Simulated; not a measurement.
# A point defect in Al2O3: what the electrons do

Supercell: a = 7.11 Å, b = 7.11 Å, c = 7.11 Å, α = 84.82°, β = 84.82°, γ = 84.82°.

Level of theory: DFT PBE, scalar-relativistic, plane waves, PAW.

Core electrons are frozen (PAW), so the maps are meaningful between the atoms, not at the nuclei.

### 1. The defect

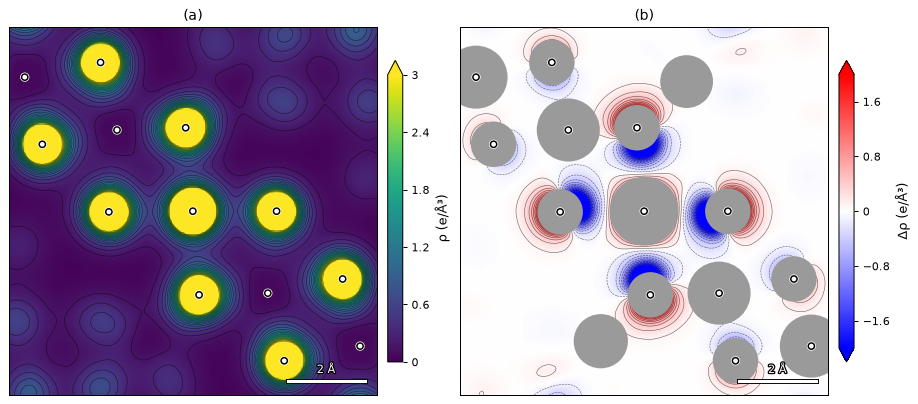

A point defect in Al2O3, in a 40-site supercell (relaxed): (a) valence pseudo-density and (b) its difference from the perfect crystal, on a plane through the defect site (centre) and two of its neighbours; periodic copies of the defect may show near the edges. Circles mark nuclei; grey discs cover the cores in (b).

Host space group R-3; k mesh 3×3×3, Gaussian smearing of 0.05 eV; spin-polarised. The host cell comes from a database of computed structures, not from a measurement. Periodic copies of the defect are only 7.1 Å apart, so its states may overlap. The defect started at one place with small seeded moments; other sites and spin states weren't tried.

Which defect is it: interstitial H, Sb on an aluminium site or an aluminium vacancy?

Answer. Sb on an aluminium site: the site holds an atom whose density differs from that of its host twins. Counted by group (filled d shells left out), the cell holds 2 valence electrons more than the perfect one, and no moment.

### 2. States near the Fermi level

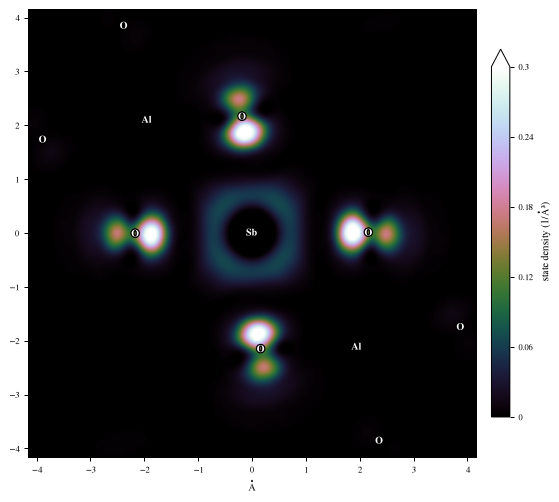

Sb on an aluminium site in Al2O3 (40-site supercell, relaxed). Density of the Kohn–Sham states between −1.97 and −1.68 eV from the Fermi level (set midway between the highest filled and lowest empty level), scaled to one electron: a map on a plane through the defect site (centre) and two of its neighbours; periodic copies of the defect may show near the edges.

Describe this state.

Answer. The summed density of these states is localised: about 90 % of it stands above the even share that like atoms far from the site hold, and about 90 % lies on the seven atoms within 2.2 Å of the site, out of 40. The largest shares are on the Sb atom at the site (25 %) and six O atoms 2.2 Å from the site (65 % together).
- Shares are sums over atomic cells sized by the Bader volumes.
- Projected on a minimal set of atomic orbitals, a measure other than the cells, its character is O 2p (55 %) and Sb 5s (35 %).
- The window holds 2 spin-orbitals, filled.
- The perfect supercell's gap on this k mesh is 6.1 eV (semilocal functionals narrow gaps, and a coarse mesh can miss the band edges).

### 3. Changing the charge

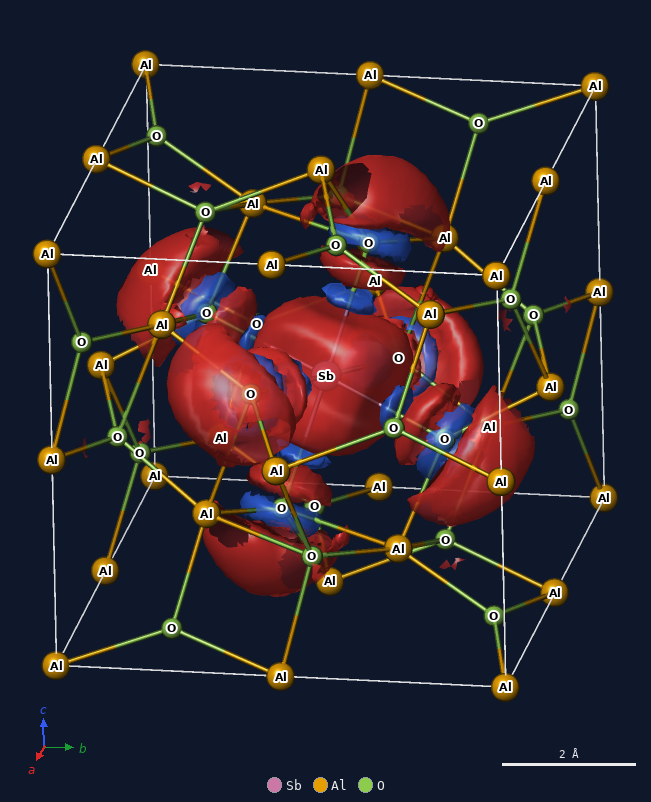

Sb on an aluminium site in Al2O3 (40-site supercell, charge +1 at the neutral defect's positions). Change of density from the neutral defect, for each electron removed, positive where density is lost: red surfaces at +0.008 and blue ones at −0.008 1/Å³, in the supercell (defect at the centre) seen at an oblique angle (the regions close to the nuclei are left out). Cores are masked to 0.9 Å (Sb), 0.8 Å (Al) and 0.6 Å (O).

Host space group R-3; k mesh 3×3×3, Gaussian smearing of 0.05 eV; spin-polarised; the charge is compensated by a uniform background, with no correction for the cell's size. The host cell comes from a database of computed structures, not from a measurement. Periodic copies of the defect are only 7.1 Å apart, so its states may overlap. The defect started at one place with small seeded moments; other sites and spin states weren't tried.

Where does the charge come from or go?

Answer. The map is the change of the whole density, so it holds the host's screening as well as the carrier: about 50 % of it stands above the even share that like atoms far from the site hold, and about 60 % lies on the seven atoms within 2.2 Å of the site, out of 40. The largest shares are on the Sb atom at the site (15 %) and six O atoms 2.2 Å from the site (45 % together). Shares are sums over atomic cells sized by the Bader volumes. The moment goes from 0.0 to 1.0 μB. The moment changes by about one μB, so the electron removed is of one spin; this alone doesn't say whether it belongs to the defect or to a host band.

Run times: 3.1 min (neutral defect), 5.1 s (perfect supercell), 55 s (state densities) and 2.8 min (charged defect), on 4 threads of Arm Neoverse V2, with other jobs on the host.
